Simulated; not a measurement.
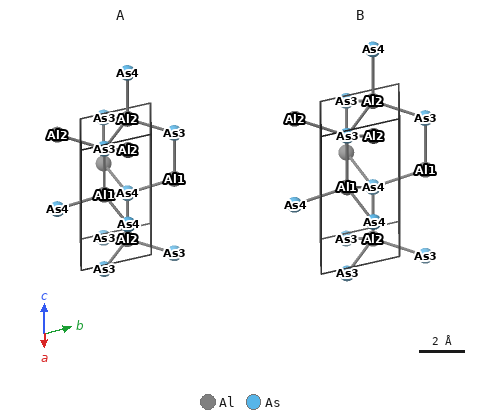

Two geometries of a crystal of AlAs (a generated structure, set up in P6_3mc) (coarse preliminary run), drawn at one scale. One is the start of a relaxation, the other its converged end. The picture is a ball-and-stick view of the cell of the calculation, seen from a free direction.

All numbers below come from an electronic-structure code, DFT PBE, scalar-relativistic, plane waves, PAW. Set-up: plane-wave cutoff 420 eV; k-point mesh 6 × 6 × 4; occupations gaussian; smearing width 0.1 eV; no spin polarisation; cell and atoms relaxed; force threshold 0.05 eV/Å; at most 60 steps.

Which of the two is the end point?

Answer. Structure B is the relaxed one. Case: N → As on all its sites, cell and atoms relaxed. Over 5 accepted moves (7 points after the start) the energy falls by 3.296 eV per cell of the calculation. The largest force component goes from 0.1 to 0.00018 eV/Å. The pressure goes from 50.37 to 0.05 GPa. The SCF was repeated twice at an unchanged geometry on a basis and grid sized afresh for the cell, which shifted the energy by 51.0 meV per cell of the calculation at most. The largest moves relative to the cell, 0.022 Å, are those of Al1, Al2, As3 and As4. Al1 goes along +c. By element the largest moves are Al 0.022 Å, As 0.022 Å. The volume changes by +42.9 %, with a = b 3.618 → 4.043 Å (+11.8 %), c 5.800 → 6.635 Å (+14.4 %). Among the contacts that change: Al1–As4 2.199 → 2.478 Å, Al1–As3 2.213 → 2.487 Å. The space group stays P6_3mc (No. 186).

Time and hardware: the PBE cell relaxation behind this (4 atoms in its input) took 18 s of wall time on one thread of Intel Xeon Platinum 8488C (Sapphire Rapids), with a peak memory of 0.42 GiB. Command: `dft run input.yaml --threads 1 --pin off --max-ram 2560MiB --backend cpu --events-out ev --progress --plain --runs-dir out`. The host was shared, and the program was a development build.
